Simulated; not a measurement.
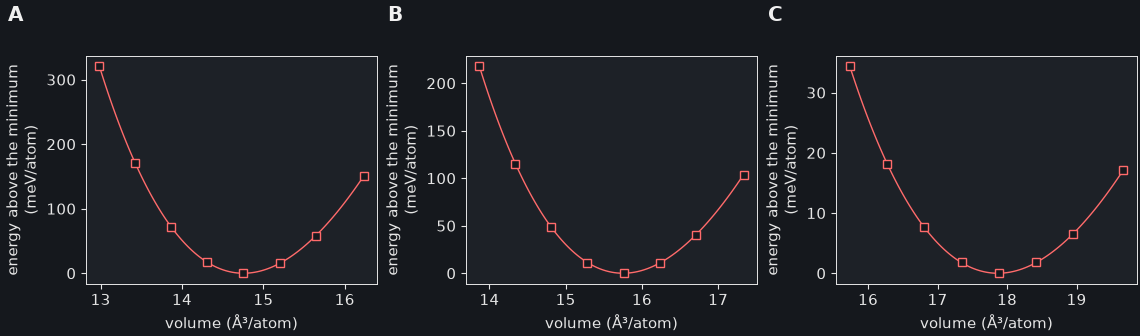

Each panel shows the energy above the minimum against volume for one of these solids: Li₂Se, Fm-3m (No. 225); NbRu, Pm-3m (No. 221); Re, Fm-3m (No. 225).

Method: third-order Birch-Murnaghan fit to density functional energies at scaled volumes of the given relaxed cell, shape and atoms relaxed at each volume; energies count from the fitted minimum; plane waves with PAW datasets, Γ-centred k mesh. Level: r2SCAN, no spin polarisation.

### Match the panels to the solids.

A is Re (energy above the minimum from 0.0 meV/atom to 320.7 meV/atom, V0 14.75 Å³/atom, B0 386 GPa); B is NbRu (energy above the minimum from 0.0 meV/atom to 218.0 meV/atom, V0 15.75 Å³/atom, B0 248 GPa); C is Li₂Se (energy above the minimum from 0.0 meV/atom to 34.4 meV/atom, V0 17.87 Å³/atom, B0 35.3 GPa).

For Re, limits of the calculation: far from the equilibrium volume.

Timing: 24 of the runs behind this took 3.9 to 50 s of wall time each (median 9 s), on one thread of various Arm Neoverse and Intel Xeon processors. The hosts were shared with other jobs. The program was a development build.
